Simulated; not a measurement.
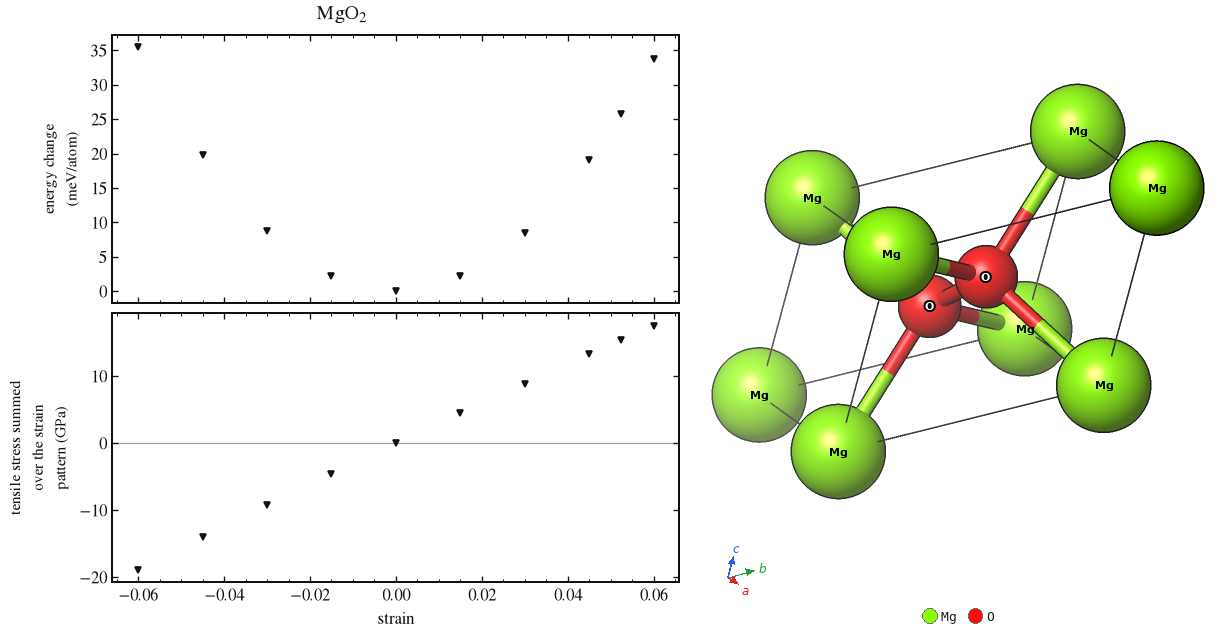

Caption: Energy change and tensile stress summed over the strain pattern against strain for MgO₂, space group R-3m (No. 166). The cell is drawn beside the plot.

The energy rises on both sides of the starting structure, which is therefore the lowest of these points. The energy change is 35.50 meV/atom at strain −0.0600 and 33.68 meV/atom at 0.0600; the lowest computed point is at strain 0.0000 (0.00 meV/atom), in a single well. The tensile stress summed over the strain pattern rises from −18.9 GPa at strain −0.0600 to 17.5 GPa at 0.0600, and changes sign near 0.000. The slope of tensile stress is 301 GPa.

Computed with an electronic-structure code: homogeneous strain of a crystal along one Voigt pattern with engineering shear, fractional coordinates fixed, by plane-wave density functional theory with PAW datasets, free energies less that of the undisturbed cell; scalar-relativistic. Level: PBEsol, no spin polarisation.

- wave cutoff: 420 eV
- k mesh: 12×12×12
- occupations: Gaussian
- smearing width: 0.05 eV
- k shift: (0, 0, 0) (mesh steps)
- start: as given
- strain pattern: (1, -1, 0, 0, 0, 0) (xx yy zz yz xz xy with engineering shear)

Starting cell:
```
CELL_PARAMETERS angstrom
1.60476 0.92651 3.49398
-1.60476 0.92651 3.49398
0.00000 -1.85302 3.49398
ATOMIC_POSITIONS crystal
Mg 0.00000 0.00000 0.00000
O 0.42879 0.42879 0.42879
O 0.57121 0.57121 0.57121
```

Keep in mind: reference crystal is not relaxed.

Timing: 10 of the runs behind this (PBEsol single point; inputs of 3 atoms) took 3.6 to 12 s of wall time each (median 8.6 s), on one thread of Intel Xeon at 2.7 GHz. Launch command: `dft run input.yaml --threads 1 --pin off --max-ram 2560MiB --backend cpu --events-out ev --progress --plain --runs-dir out`. The hosts were shared, and the program was a development build.
